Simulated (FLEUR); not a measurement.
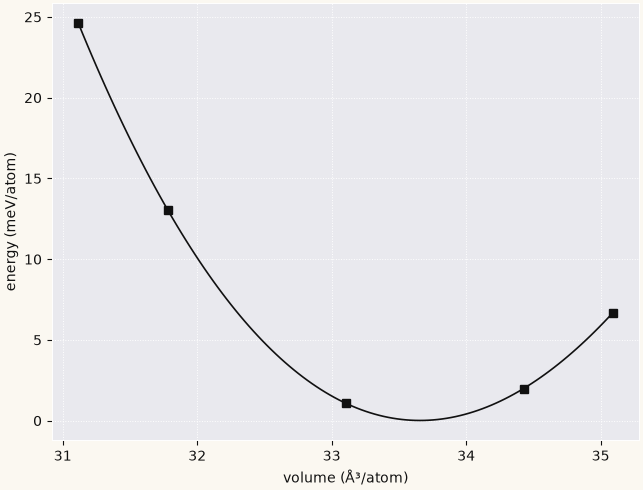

**Figure.** Energy against volume for Gd, space group P6_3/mmc (No. 194).

A third-order Birch–Murnaghan fit gives V0 = 33.66 Å³/atom, B0 = 37 GPa and B′ = 3.1. The energy is 24.61 meV/atom at volume 31.12 Å³/atom and 6.68 meV/atom at 35.09 Å³/atom; the lowest computed point is at volume 33.10 Å³/atom (1.10 meV/atom), and no other minimum shows among the points.

Computed with FLEUR MaX-R8.1 (later development tree): all-electron LAPW DFT, collinear spins; energies at scaled volumes of the given cell, shape and fractions fixed, counted from the fit's minimum, third-order Birch-Murnaghan fit. Level: r2SCAN, collinear spin.

```tsv
setting	value
k mesh	8×8×5
occupations	Fermi–Dirac
smearing width	0.05 eV
potentials	all electron
program settings	basis FLAPW, kmax 4.1 1/bohr
```

Cell as given: a = 3.636 Å, b = 3.636 Å, c = 5.783 Å, α = 90.00°, β = 90.00°, γ = 120.00°; 2 atoms.

Limits of the calculation: the atomic fractions, and in a volume scan the shape, are frozen while scaling, which makes layered, chain and framework solids too stiff.
